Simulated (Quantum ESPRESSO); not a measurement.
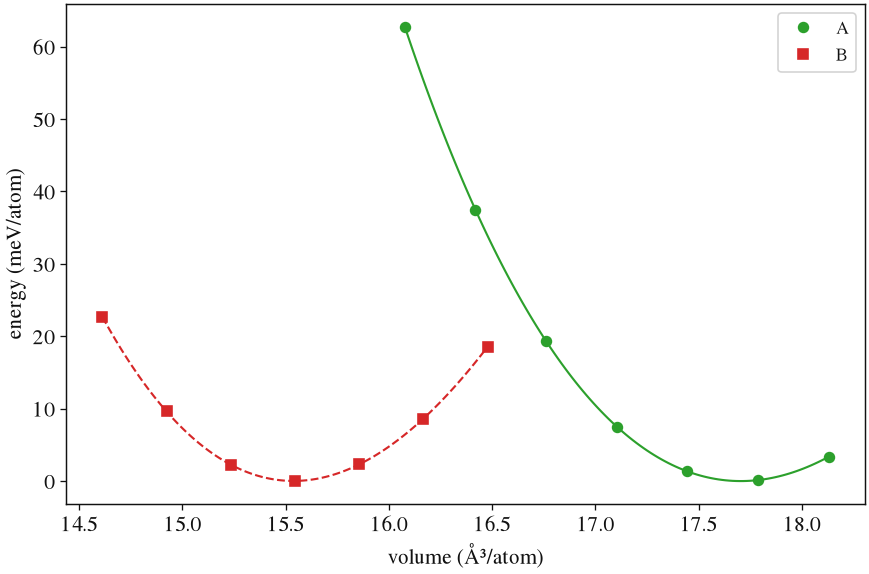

The figure compares two calculations of the energy against volume, each curve from its own zero. The first is for NiSe, space group P6_3/mmc (No. 194).

The cell holds 4 atoms.

Method: plane-wave DFT, collinear spins; energies at scaled volumes of the given cell, shape and fractions fixed, counted from the fit's minimum, third-order Birch-Murnaghan fit (Quantum ESPRESSO 7.5). Level: PBE, collinear spin.

- k mesh: 8×8×5
- occupations: Fermi–Dirac
- smearing width: 0.05 eV
- potentials: SSSP 1.3 efficiency PBE
- wave cutoff: 748.3 eV
- density cutoff: 5987 eV

In the second, Se is replaced by Sb on all its sites, which gives NiSb in the same structure.

Question: Which of A and B is the second calculation, and what did the change do?

Answer: A. The equilibrium volume rises from 15.54 to 17.70 Å³/atom (+14 %) and the bulk modulus falls from 117 to 110 GPa (−6.0 %).

For both, limits of the calculation: the atomic fractions, and in a volume scan the shape, are frozen while scaling, which makes layered, chain and framework solids too stiff.

V0 and the bulk modulus come from third-order Birch–Murnaghan fits.

Wall-clock times with 4 atoms in the input, where recorded: PBE single point (6 runs), 2.8 to 8.6 min each; PBE equation of state (2 runs), 15 to 41 min each. They ran on 2 threads or MPI ranks of Arm Neoverse V1. Launch command of the longest: `OMP_NUM_THREADS=2 pw.x -in pw.in > pw.out`. Each time covers all that its run computed. The hosts were shared, so the times are rough.
